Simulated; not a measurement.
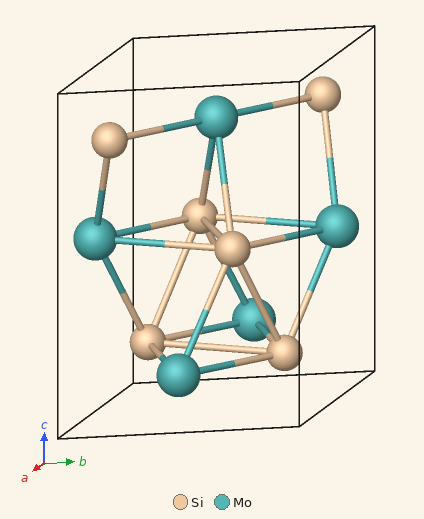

Figure: ball-and-stick view slightly off an axis. One conventional unit cell is framed, with atoms on its boundary repeated. Cell: a = 4.58 Å, b = 4.58 Å, c = 6.58 Å, α = 90.00°, β = 90.00°, γ = 120.00°.

The cell started as a structure listed in the Materials Project. Earlier steps of the study, as a rule a relaxation of our own, may have changed the cell and positions, so they can lie some per cent off the listed ones. The program was used for an electronic-structure calculation on it.

Q: Notes on the structure:

A: The solid is Si$_{2}$Mo. It takes space group P6_222 (No. 180) on a primitive hexagonal lattice. Counting shared atoms by their share gives 6 Si, 3 Mo, or 9 atoms. Neighbours within bonding distance: Si 10 and Mo 10. Some metal-metal contacts may not be counted.

Setup: DFT r2SCAN, scalar-relativistic, plane waves, PAW; E_cut = 500 eV, a 12×12×6 k-point grid, Gaussian smearing of 0.01 eV, no spin polarisation.

Q: How large a gap does the method give, if there is one?

A: A semiconductor at this level, with a gap of 0.16 eV, indirect.

Q: What charge does Bader's analysis assign to each element?

A: Si -0.09 e; Mo +0.19 e.

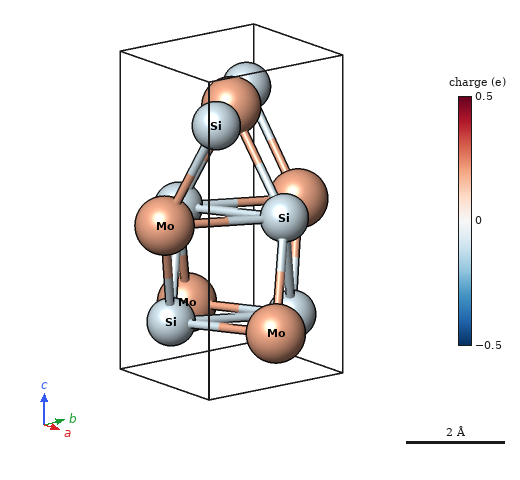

The atoms coloured by those charges. The run's cell of 9 atoms is drawn.

Q: Is the structure in equilibrium?

A: Yes. All forces vanish to within 0.01 eV/Å. The pressure is 0.0 GPa, close to zero.

The r2SCAN single point behind this (9 atoms in its input) took 4.2 min on 2 threads of Arm Neoverse V1, with a peak memory of 1.3 GiB. Command: `dft run input.yaml --threads 2 --pin off --max-ram 5120MiB --backend cpu --events-out ev --progress --plain --runs-dir out`. The host was shared, so the time is rough. The program was a development build.
